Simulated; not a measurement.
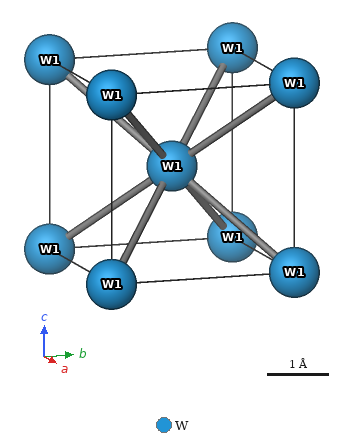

The structure (ball-and-stick view of the cell 2 times as large as that of the calculation, set on its symmetry axes, seen slightly off an axis; atoms are numbered from 1 in the order of the input).

## What a change does: single-point calculation on W

System: W (Im-3m, 1 atom in the cell).
Method of the first run: DFT PBE, scalar-relativistic, plane waves, PAW, no spin polarisation.

The structure derives from an entry of the Crystallography Open Database. Text and figures count atoms from 1; the logs count them from 0 in places.

**Input file, the first run**
```yaml
crystal:
  lattice:
    - [-1.582345, 1.582345, 1.582345]
    - [1.582345, -1.582345, 1.582345]
    - [1.582345, 1.582345, -1.582345]
  atoms:
    - { symbol: W, position: [0.0, 0.0, 0.0] }
basis:
  ecutwfc: 420
kpoints:
  mp_grid: { grid: [8, 8, 8] }
hamiltonian:
  xc: pbe
scf:
  occupations: { method: gaussian, width: 0.1 }
output:
  forces: true
  stress: true
  eigenvalues: true
```

Command:
```bash
dft run input.yaml --threads 1 --pin off --max-ram 2560MiB --backend cpu --events-out ev --progress --plain --runs-dir out
```

Hardware: 1 thread of Intel Xeon @ 2.50GHz (Skylake/Cascade Lake), 128 GiB of memory available, shared host.

**Output, shortened to warnings, some set-up lines, iterations and results (the first run)**
```
Basis set: ecut = 420 eV, 321 PW (Γ), exchange–correlation on 40×40×40 points (8 copies of the dense FFT grid, shifted against one another)
Symmetry: 48 space group operations
k-points: 29 of 512
Initial density: superposition of atomic densities (neutral atoms: chi_scale 0, normalization atom), corrected by the library's trained network
[...]
SCF iter   1: F=—  HF=-10384.819000 eV  |F-HF|=—  |Δ(HF+E_count)|=         —  Δρ=2.40e-3  dr2=2.32e-4  ethr=1.77e-3  ⟨swp⟩=5.0  Hψ=1700  notcnv=0
SCF iter   2: F=—  HF=-10384.818725 eV  |F-HF|=—  |Δ(HF+E_count)|=   2.75e-4  Δρ=1.22e-3  dr2=5.38e-5  ethr=1.66e-6  ⟨swp⟩=2.4  Hψ=685  notcnv=0
SCF iter   3: F=—  HF=-10384.818748 eV  |F-HF|=—  |Δ(HF+E_count)|=   2.36e-5  Δρ=1.52e-4  dr2=3.00e-6  ethr=3.85e-7  ⟨swp⟩=2.0  Hψ=465  notcnv=0
SCF iter   4: F=—  HF=-10384.818748 eV  |F-HF|=—  |Δ(HF+E_count)|=   2.35e-7  Δρ=1.36e-4  dr2=2.47e-6  ethr=2.14e-8  ⟨swp⟩=2.0  Hψ=518  notcnv=0
SCF iter   5: F=—  HF=-10384.818747 eV  |F-HF|=—  |Δ(HF+E_count)|=   9.50e-7  Δρ=6.14e-5  dr2=4.99e-7  ethr=1.76e-8  ⟨swp⟩=2.0  Hψ=473  notcnv=0
SCF iter   6: F=-10384.818747 eV  HF=-10384.818747 eV  |F-HF|=2.08e-8  |Δ(HF+E_count)|=   2.29e-7  Δρ=1.35e-5  dr2=2.45e-8  ethr=7.14e-10  ⟨swp⟩=3.1  Hψ=1261  notcnv=0
SCF 1 converged in 6 iterations: F = -10384.818747 eV  dr2 = 2.45e-8
SCF converged after 6 iterations
Free energy (F): -10384.818747 eV
Harris-Foulkes:  -10384.818747 eV  (|F-HF|=2.08e-8)
Internal energy: -10384.818746 eV  (E = F + TS)
E sigma→0 (E₀):  -10384.818746 eV
Entropy (-TS):   -0.000001 eV (-0.001 meV/atom)
Fermi energy:    22.406007 eV
--- Per-component energies (eV) ---
  E_band       = -81.269669
  E_kinetic    = 450.457052
  E_local      = -598.373528  (includes V_loc(G=0)·N_el)
  E_nonlocal   = 0.310815
  E_hartree    = 215.185728
  E_xc         = -267.164269
  E_vxc        = -239.082743  (∫ρ·V_xc dr)
  E_paw        = -8562.465809  (= ΣΔE_a)
  E_vpaw       = -124.948183  (= ΣTr[D̂ρ^β])
  E_aug_tail   = -0.000058  (compensation charges beyond the density's cutoff)
  E_ewald      = -1622.768677
  E_smearing   = -0.000001  (= −TS)
  E_closure    = 0.000000  (closes the sum)
  Σ components = -10384.818747   (vs F -10384.818747, Δ=0.00e0)
--- Forces (eV/Å), atoms counted from 1 ---
  atom   1  W     -0.00000000     0.00000000    -0.00000000
  max |Σ_I F_I| component: 1.93e-31 eV/Å
--- Stress (GPa, compression-positive) ---
        6.081437       0.000000       0.000000
        0.000000       6.081437      -0.000000
       -0.000000       0.000000       6.081437
  P = ⅓ Tr σ = 6.0814 GPa (60.814 kbar)
```

For the second run the input was changed thus:
```diff
-  mp_grid: { grid: [8, 8, 8] }
+  mp_grid: { grid: [18, 18, 18] }
+  populations: true
```

How does the second run compare with the first run?

The free energy of the second run is 4.0 meV per atom higher, which measures how much it depends on this numerical setting. The pressure goes from 6.08 to 5.66 GPa. The number of SCF iterations is the same. The irreducible k-points go from 29 to 195.

**Output, shortened to warnings, some set-up lines, iterations and results (the second run)**
```
Basis set: ecut = 420 eV, 321 PW (Γ), exchange–correlation on 40×40×40 points (8 copies of the dense FFT grid, shifted against one another)
Symmetry: 48 space group operations
k-points: 195 of 5832
Initial density: superposition of atomic densities (neutral atoms: chi_scale 0, normalization atom), corrected by the library's trained network
[...]
SCF iter   1: F=—  HF=-10384.814981 eV  |F-HF|=—  |Δ(HF+E_count)|=         —  Δρ=1.63e-3  dr2=1.50e-4  ethr=1.77e-3  ⟨swp⟩=5.0  Hψ=11286  notcnv=0
SCF iter   2: F=—  HF=-10384.814731 eV  |F-HF|=—  |Δ(HF+E_count)|=   2.49e-4  Δρ=8.10e-4  dr2=2.88e-5  ethr=1.07e-6  ⟨swp⟩=2.5  Hψ=4955  notcnv=0
SCF iter   3: F=—  HF=-10384.814760 eV  |F-HF|=—  |Δ(HF+E_count)|=   2.91e-5  Δρ=1.40e-4  dr2=2.13e-6  ethr=2.06e-7  ⟨swp⟩=2.0  Hψ=3295  notcnv=0
SCF iter   4: F=—  HF=-10384.814760 eV  |F-HF|=—  |Δ(HF+E_count)|=   8.89e-8  Δρ=1.14e-4  dr2=1.56e-6  ethr=1.52e-8  ⟨swp⟩=2.0  Hψ=3506  notcnv=0
SCF iter   5: F=—  HF=-10384.814760 eV  |F-HF|=—  |Δ(HF+E_count)|=   5.50e-7  Δρ=5.52e-5  dr2=3.68e-7  ethr=1.11e-8  ⟨swp⟩=2.0  Hψ=3156  notcnv=0
SCF iter   6: F=-10384.814760 eV  HF=-10384.814760 eV  |F-HF|=1.85e-8  |Δ(HF+E_count)|=   1.59e-7  Δρ=1.36e-5  dr2=2.26e-8  ethr=7.14e-10  ⟨swp⟩=5.7  Hψ=10168  notcnv=0
SCF 1 converged in 6 iterations: F = -10384.814760 eV  dr2 = 2.26e-8
SCF converged after 6 iterations
Free energy (F): -10384.814760 eV
Harris-Foulkes:  -10384.814760 eV  (|F-HF|=1.85e-8)
Internal energy: -10384.811310 eV  (E = F + TS)
E sigma→0 (E₀):  -10384.813035 eV
Entropy (-TS):   -0.003450 eV (-3.450 meV/atom)
Fermi energy:    22.626740 eV
--- Per-component energies (eV) ---
  E_band       = -81.240313
  E_kinetic    = 450.432477
  E_local      = -598.423367  (includes V_loc(G=0)·N_el)
  E_nonlocal   = 0.363883
  E_hartree    = 215.204752
  E_xc         = -267.148188
  E_vxc        = -239.064983  (∫ρ·V_xc dr)
  E_paw        = -8562.472131  (= ΣΔE_a)
  E_vpaw       = -124.953555  (= ΣTr[D̂ρ^β])
  E_aug_tail   = -0.000058  (compensation charges beyond the density's cutoff)
  E_ewald      = -1622.768677
  E_smearing   = -0.003450  (= −TS)
  E_closure    = 0.000000  (closes the sum)
  Σ components = -10384.814760   (vs F -10384.814760, Δ=0.00e0)
--- Forces (eV/Å), atoms counted from 1 ---
  atom   1  W     -0.00000000     0.00000000     0.00000000
  max |Σ_I F_I| component: 6.78e-32 eV/Å
--- Stress (GPa, compression-positive) ---
        5.660325      -0.000000       0.000000
       -0.000000       5.660325       0.000000
        0.000000       0.000000       5.660325
  P = ⅓ Tr σ = 5.6603 GPa (56.603 kbar)
--- Löwdin populations: 1 site ---
  site symbol       q [e]
     0      W     13.8569
  spilling = 0.010224 (of n_electrons = 14.000000)
```

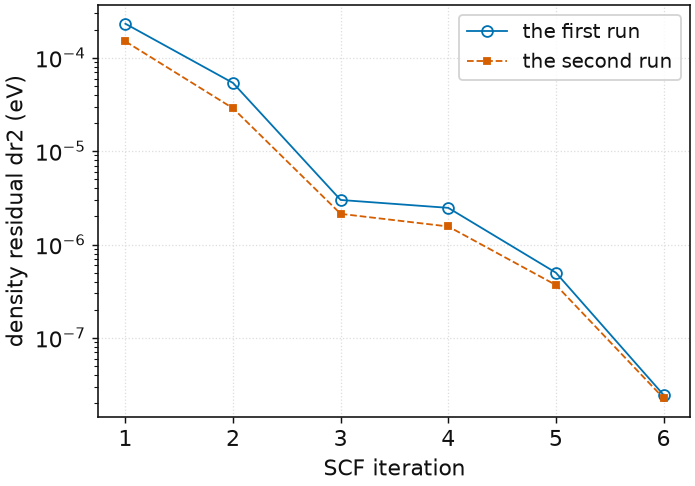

Convergence of the two runs: density residual dr2 against the SCF iteration. The first run takes 6 iterations in all, and the second run takes 6.

**The two runs side by side**

| quantity | the first run | the second run |
| --- | --- | --- |
| outcome | converged | converged |
| free energy per atom (eV) | −10384.8187 | −10384.8148 |
| energy per atom, smearing taken to zero (eV) | −10384.8187 | −10384.8130 |
| gap on the mesh (eV) | 0.00 | 0.00 |
| pressure (GPa) | 6.08 | 5.66 |
| largest force (eV/Å) | 0.000 | 0.000 |
| SCF iterations | 6 | 6 |
| irreducible k-points | 29 | 195 |
| plane waves at Γ | 321 | 321 |
| wall time (shared host) | 0.71 s | 3.2 s |

For both runs: Spin–orbit coupling is left out, which matters for W. For the first run: The cell is under a pressure of 6.1 GPa at this level, so it is not at its volume of zero pressure. For the second run: The cell is under a pressure of 5.7 GPa at this level, so it is not at its volume of zero pressure.
